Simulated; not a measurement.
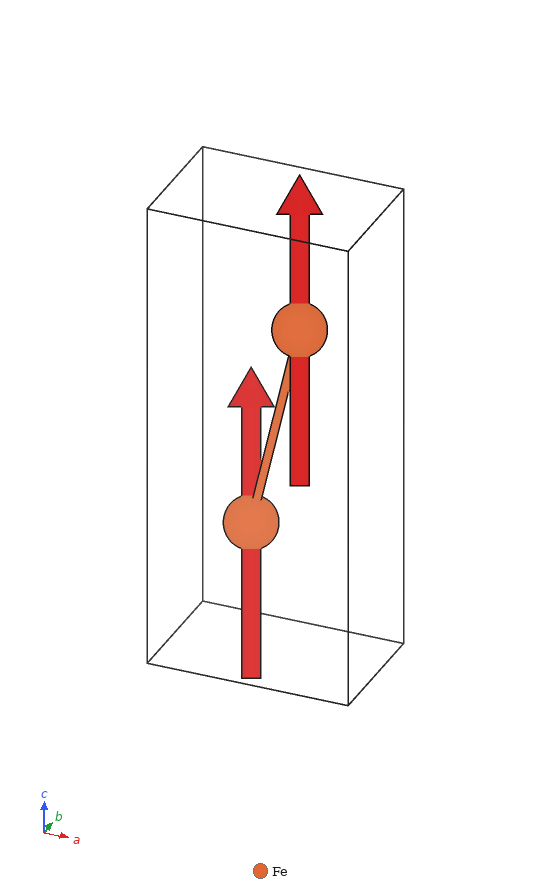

The crystal in a ball-and-stick representation, seen slightly off an axis. The frame is the simulation cell; atoms at its boundary are shown with their periodic copies. Arrows are the site magnetic moments above 0.25 μB; longer means larger, and red and blue are up and down (without spin-orbit coupling the axis itself is arbitrary).

This is the state reached for Fe. Calculation details: DFT PBE, scalar-relativistic, plane waves, PAW; a 420 eV plane-wave basis, an 18×18×10 k-point grid, Gaussian smearing of 0.1 eV, collinear spins.

Question: What do the arrows say about the order?

Answer: Ferromagnetic (within this cell). Site moments: 2 Fe +2.6 μB. The net spin moment of the whole cell is 5.2 μB.

The initial geometry was a structure listed in the Materials Project, with elements exchanged, so it need not be a known form of the compound. Relaxation method: DFT PBE, scalar-relativistic, plane waves, PAW.

The PBE cell relaxation behind this (2 atoms in its input) took 1.8 min (wall time) on one thread (processor not recorded). The command was `dft run input.yaml --threads 1 --pin off --max-ram 1331MiB --backend cpu --events-out ev --progress --plain --runs-dir out`. The program was a development build.
